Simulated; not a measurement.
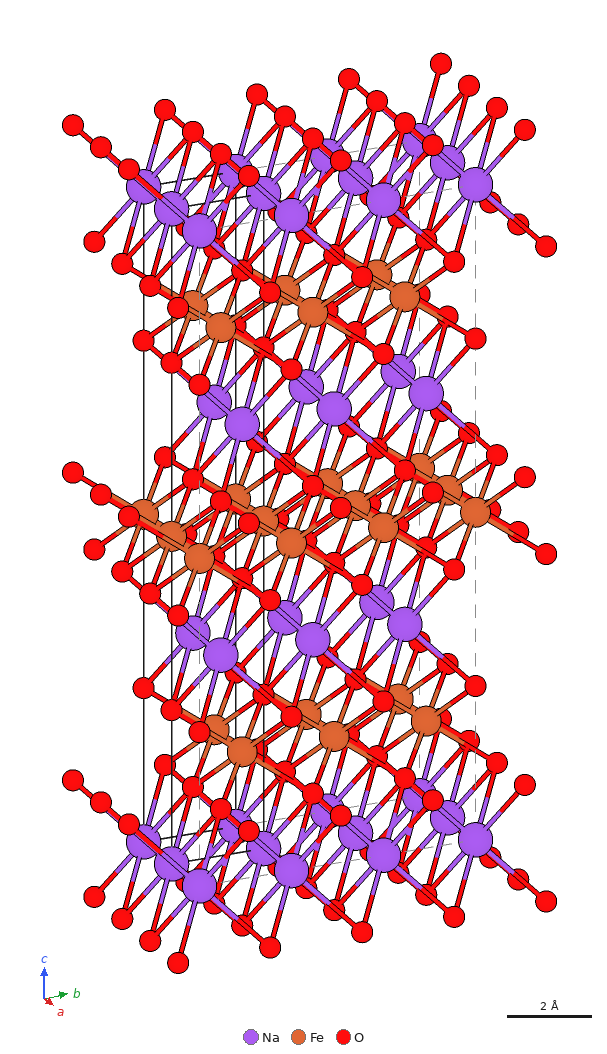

The figure gives a ball-and-stick picture of the atoms, viewed slightly off an axis. The solid frame is a single conventional unit cell within a 2×3×1 block. Some neighbours outside the box are added. Cell: a = 3.018 Å, b = 3.018 Å, c = 16.011 Å, α = 90.00°, β = 90.00°, γ = 120.00°.

Notes on the structure:

Formula: NaFeO$_{2}$. Space group R-3m (No. 166), lattice rhombohedral (trigonal R). It belongs to the family called α-NaFeO₂ type. With Z = 3, the cell contains 3 Na, 3 Fe, 6 O. Na is coordinated by six O in a distorted octahedral arrangement at about 2.3 Å. Each Fe is bonded to six O in an octahedral arrangement at about 2.1 Å. The coordination shell of O holds three Na and three Fe in a distorted octahedral arrangement (about 2.3 Å to Na, 2.1 Å to Fe). With all bonds counted the structure is a three-dimensional framework. Leaving out the bonds to Na, what remains is FeO2 layers parallel to (001).

The cell started as a structure listed in the Materials Project. Earlier steps of the study may have refined or changed the cell and positions. The program was used for an electronic-structure calculation on it.

At this level of theory the cell isn't at rest (compressed, at 5 GPa), so its distances can differ from those at equilibrium, the more so the softer the solid.

Cost: the PBE single point behind this (4 atoms in its input) took 2.3 min on one thread of Arm Neoverse V1, with a peak memory of 1 GiB. The command was `dft run input.yaml --threads 1 --pin off --max-ram 2560MiB --backend cpu --events-out ev --progress --plain --runs-dir out`. The host was shared with other jobs. The program was a development build.
